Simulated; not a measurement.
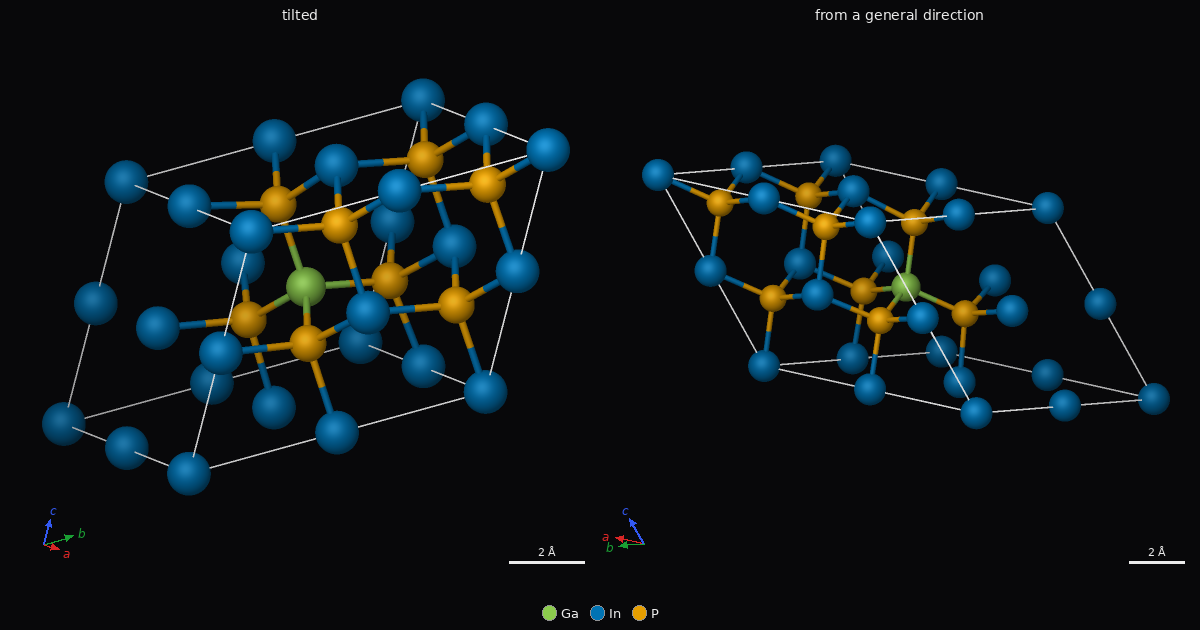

Drawn in the ball-and-stick manner and seen slightly off an axis and from a general direction. The supercell is outlined; an atom on or near a face, edge or corner is repeated at each equivalent position. The host is InP, in a cell of 16 sites, and the cell carries a charge of -1.

What kind of defect was put in?

Answer. Gallium on an indium site (a substitutional impurity). It is bonded to four P in a tetrahedral arrangement at about 2.5 Å.

All computed values are from DFT PBE, scalar-relativistic, plane waves, PAW. Settings: 420 eV cutoff, a 3×3×3 sampling of the Brillouin zone, Gaussian smearing of 0.02 eV, collinear spins.

Is there a net moment in the defective cell?

Answer. No net moment.

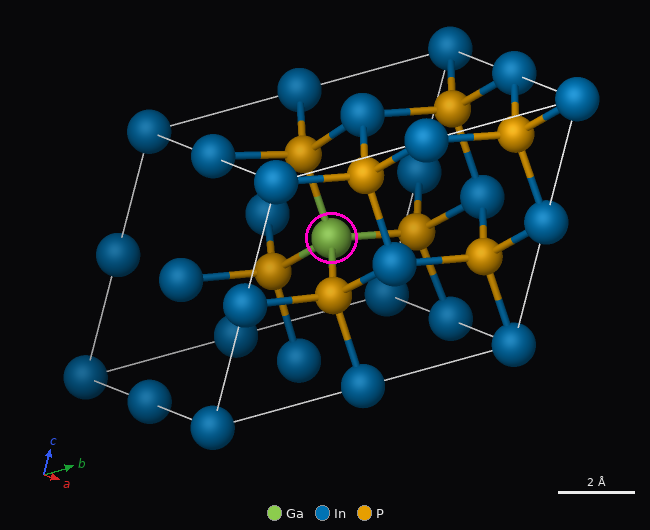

The same cell with a ring at the defect's site.

The atoms were relaxed in the host's cell with the program, DFT PBE, scalar-relativistic, plane waves, PAW.

Cost: a run of the PBE relaxation behind this (16 atoms in its input) took 86 s of wall time on 4 threads of Arm Neoverse N1, with a peak memory of 1.2 GiB. The machine was shared, and the program was a development build.
